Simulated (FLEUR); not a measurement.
## Energy of CuO along an even scaling of the cell

System: CuO (Cccm, 4 atoms in the cell).
Method: Kohn-Sham DFT of a periodic cell, PBEsol, all-electron, no spin polarisation (FLEUR MaX-R8.1 (later development tree)).

The 5 runs differ only in the geometry, by an even scaling of the cell at fixed fractional positions. The structure derives from a Materials Project entry.

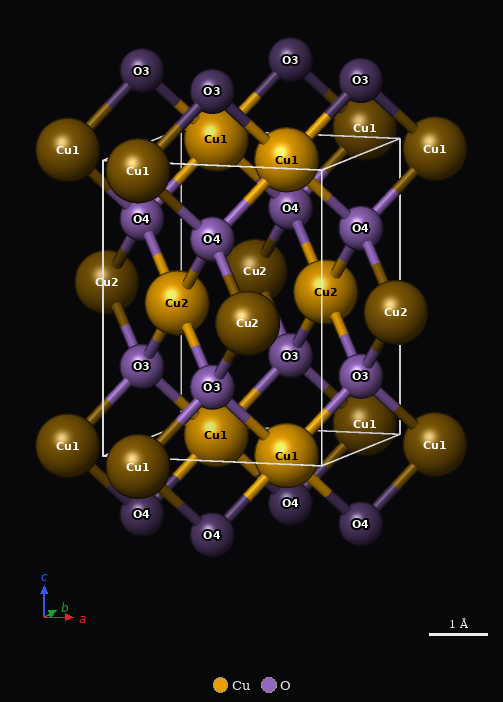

Figure 1. The structure of run 3 (ball-and-stick view of the cell 2 times as large as that of the calculation, set on its symmetry axes, seen slightly off an axis; neighbours outside the cell are drawn fainter; atoms are numbered from 1 in the order of the input). An atom can appear more than once, as a periodic image.

**Input of run 3**
```
<?xml version="1.0" encoding="UTF-8" standalone="no"?>
<fleurInput fleurInputVersion="0.39">
   <comment>
      CuO                                                                                                 
   </comment>
   <calculationSetup>
      <cutoffs Kmax="5.21" Gmax="16.2" GmaxXC="16.2" numbands="0"/>
      <scfLoop itmax="60" minDistance="0.00001" maxIterBroyd="15" imix="Anderson" alpha="0.05" precondParam="0.0" spinf="2.0" sdNocoIR="T"/>
      <coreElectrons ctail="T" frcor="F" kcrel="0" coretail_lmax="0"/>
      <xcFunctional name="PBEs" relativisticCorrections="F"/>
      <magnetism jspins="1"/>
      <soc l_soc="F" theta="0.0" phi="0.0" spav="F"/>
      <expertModes spex="0" secvar="F"/>
      <geometryOptimization l_f="F" forcealpha="1.0" forcemix="BFGS" epsdisp="0.00001" epsforce="0.00001"/>
      <ldaU l_linMix="F" mixParam="0.05" spinf="1.0"/>
   </calculationSetup>
   <cell>
      <bzIntegration valenceElectrons="50.0" mode="hist" fermiSmearingEnergy="0.00183747">
         <kPointListSelection listName="default-1"/>
         <!-- k-points included here -->
         <xi:include xmlns:xi="http://www.w3.org/2001/XInclude" href="kpts.xml"> </xi:include>
      </bzIntegration>
      <!-- symmetry operations included here -->
      <xi:include xmlns:xi="http://www.w3.org/2001/XInclude" href="sym.xml"> </xi:include>
      <bulkLattice scale="1.0000000000">
         <bravaisMatrix>
            <row-1>    3.7623842428426126    -4.0696196956323298     0.0000000000000000</row-1>
            <row-2>    3.7623842428426126     4.0696196956323298     0.0000000000000000</row-2>
            <row-3>    0.0000000000000000     0.0000000000000000     9.7432918381566296</row-3>
         </bravaisMatrix>
      </bulkLattice>
   </cell>
   <atomSpecies>
      <species name="Copper (Cu)" element="Cu" atomicNumber="29">
         <mtSphere radius="1.88" gridPoints="641" logIncrement="0.019"/>
         <atomicCutoffs lmax="8" lnonsphr="8"/>
         <electronConfig flipSpins="F">
            <coreConfig>(1s1/2) (2s1/2) (2p1/2) (2p3/2)</coreConfig>
            <valenceConfig>(3s1/2) (3p1/2) (3p3/2) (4s1/2) (3d3/2) (3d5/2)</valenceConfig>
            <stateOccupation state="(4s1/2)" spinUp="0.500000" spinDown="0.500000"/>
         </electronConfig>
         <energyParameters s="4" p="4" d="3" f="4"/>
         <lo type="SCLO" l="0" n="3" eDeriv="0"/>
         <lo type="SCLO" l="1" n="3" eDeriv="0"/>
         <lo type="SCLO" l="1" n="3" eDeriv="1"/>
         <lo type="SCLO" l="2" n="3" eDeriv="2"/>
         <lo type="SCLO" l="3" n="4" eDeriv="2"/>
      </species>
      <species name="Oxygen (O)" element="O" atomicNumber="8">
         <mtSphere radius="1.44" gridPoints="489" logIncrement="0.022"/>
         <atomicCutoffs lmax="8" lnonsphr="8"/>
         <electronConfig flipSpins="F">
            <coreConfig>(1s1/2)</coreConfig>
            <valenceConfig>(2s1/2) (2p1/2) (2p3/2)</valenceConfig>
            <stateOccupation state="(2p1/2)" spinUp="0.666667" spinDown="0.666667"/>
            <stateOccupation state="(2p3/2)" spinUp="1.333333" spinDown="1.333333"/>
         </electronConfig>
         <energyParameters s="2" p="2" d="3" f="4"/>
         <lo type="SCLO" l="0" n="2" eDeriv="2"/>
         <lo type="SCLO" l="1" n="2" eDeriv="2"/>
         <lo type="SCLO" l="2" n="3" eDeriv="2"/>
      </species>
   </atomSpecies>
   <atomGroups>
      <atomGroup species="Copper (Cu)">
         <relPos label="                   1">1.000/2.000 .0000000000 .0000000000</relPos>
         <relPos label="                   2">.0000000000 1.000/2.000 1.000/2.000</relPos>
         <force calculate="T" relaxXYZ="TTT"/>
      </atomGroup>
      <atomGroup species="Oxygen (O)">
         <relPos label="                   3">1.000/2.000 1.000/2.000 1.000/4.000</relPos>
         <relPos label="                   4">1.000/2.000 1.000/2.000 -1.000/4.000</relPos>
         <force calculate="T" relaxXYZ="TTT"/>
      </atomGroup>
   </atomGroups>
   <output dos="F" band="F" slice="F">
      <checks vchk="F" cdinf="F"/>
      <bandDOS minEnergy="-.5*Htr" maxEnergy="0.5*Htr" sigma="0.015" storeEVData="T"/>
      <vacuumDOS vacdos="F" integ="F" star="F" nstars="0" locx1="0.0" locy1="0.0" locx2="0.0" locy2="0.0" nstm="0" tworkf="0.0"/>
      <unfoldingBand unfoldBand="F" supercellX="1" supercellY="1" supercellZ="1"/>
      <plotting iplot="0" polar="F">
         <plot TwoD="T" vec1="  1.0  0.0  0.0" vec2="  0.0  1.0  0.0" vec3="  0.0  0.0  1.0" zero="  0.0  0.0  0.0" file="plot"/>
      </plotting>
      <chargeDensitySlicing numkpt="0" minEigenval="0.0" maxEigenval="0.0" nnne="0" pallst="F"/>
      <specialOutput eonly="F"/>
      <moessbauerParams electricFieldGradient="T" isomerShift="T" coreHyperfine="T" valenceHyperfine="T"/>
      <magneticCircularDichroism mcd="F" energyLo="-10.0" energyUp="0.0"/>
   </output>
  <!-- We include the file relax.xml here to enable relaxations (see documentation) -->
  <xi:include xmlns:xi="http://www.w3.org/2001/XInclude" href="relax.xml"> <xi:fallback/> </xi:include>
</fleurInput>
```

Command:
```bash
inpgen -f crystal.txt -profile fastHighL; fleur_MPI
```

Run 2 has the same physical settings and fractional positions; its lattice vectors (Å) are:
```
   1.964060   -2.124444    0.000000
   1.964060    2.124444    0.000000
   0.000000    0.000000    5.086245
```

**Results, with one run withheld**

```csv
run,volume per atom (Å³),"free energy per atom, from the lowest run given (meV)"
1,10.390,0.00
2,10.611,?
3,11.053,4.81
4,11.496,28.99
5,11.717,46.03
```

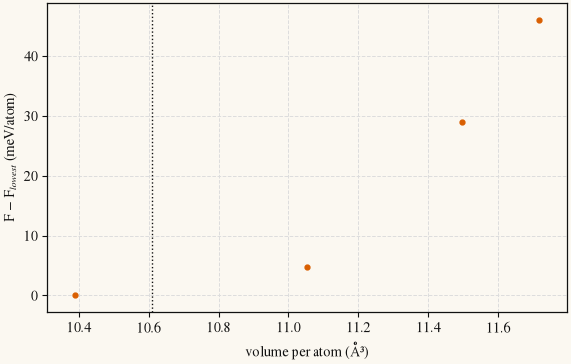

Figure 2. Free energy per atom of the runs given; the dotted line marks run 2.

What should run 2 give?

A quadratic polynomial in V^(−2/3) (the Birch–Murnaghan form), fitted to the 4 runs given, misses them by at most 0.04 meV per atom. With x = V^(−2/3) − 0.20043 Å⁻², it reads F = 8.5937 − 3737.8 x + 2.9633e+05 x² (meV per atom). At run 2 it gives −3.16 meV per atom, and the run itself gives −3.22. The fit has its minimum at 10.638 Å³ per atom, where V d²F/dV² gives 170 GPa. Cell shape and fractional positions are held, so this is the stiffness under even scaling; the relaxed bulk modulus wasn't computed.

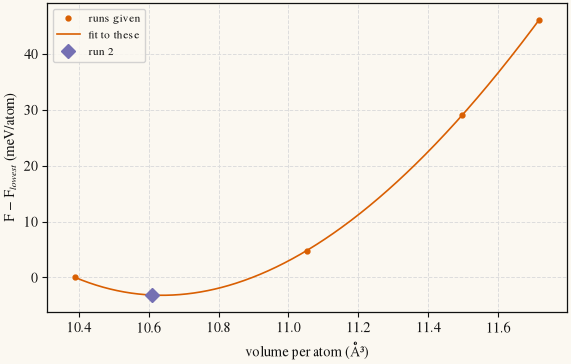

Figure 3. The fit and the withheld run.

**Output (run 2)**
```
Welcome to FLEUR        (www.flapw.de)
      MaX-Release 8.1          (www.max-centre.eu)

 ========== k-point set info ==========
 Selected k-point list: default-1
 k-point list type: mesh
 9 x 9 x 5
 Number of k points: 75

 ------------Calculation Setup---------------------------
 Number of MPI-tasks      :            1
 Number of PE/node        :            1
 Number of OMP-threads    :            1
 Most efficient MPI parallelization for:
           1           3           5          15          25          75
 Additional eigenvalue parallelization possible
 Number of basis functions:          838
 Approximate size of matrices (H+S) per k-point:         0.010 GB
 --------------------------------------------------------

 Iteration:     1   Distance:      48.55946392 me/bohr^3

 Iteration:     2   Distance:      36.64625085 me/bohr^3

 Iteration:     3   Distance:      15.28844013 me/bohr^3

 Iteration:     4   Distance:      11.89577383 me/bohr^3

 Iteration:     5   Distance:       6.08115592 me/bohr^3

 Iteration:     6   Distance:       1.50215280 me/bohr^3

 Iteration:     7   Distance:       1.01292092 me/bohr^3

 Iteration:     8   Distance:       0.74475253 me/bohr^3

 Iteration:     9   Distance:       0.08800064 me/bohr^3

 Iteration:    10   Distance:       0.01640688 me/bohr^3

 Iteration:    11   Distance:       0.00601786 me/bohr^3

 Iteration:    12   Distance:       0.00164065 me/bohr^3

 Iteration:    13   Distance:       0.00088532 me/bohr^3

 Iteration:    14   Distance:       0.00015233 me/bohr^3

 Iteration:    15   Distance:       0.00006961 me/bohr^3

 Iteration:    16   Distance:       0.00005482 me/bohr^3

 Iteration:    17   Distance:       0.00003288 me/bohr^3

 Iteration:    18   Distance:       0.00000665 me/bohr^3

 ********************************************************************
 Run finished successfully
 Stop message:
   all done
 ********************************************************************
```

Notes: The run has no spin polarisation, so a magnetic state may lie lower.

Cost: 5 timed runs behind this (PBEsol equation of state; inputs of 4 atoms) took 4.4 to 5.8 min of wall time each (median 5.2 min), on one thread of Arm Neoverse V2. The hosts were shared, so the times are rough.
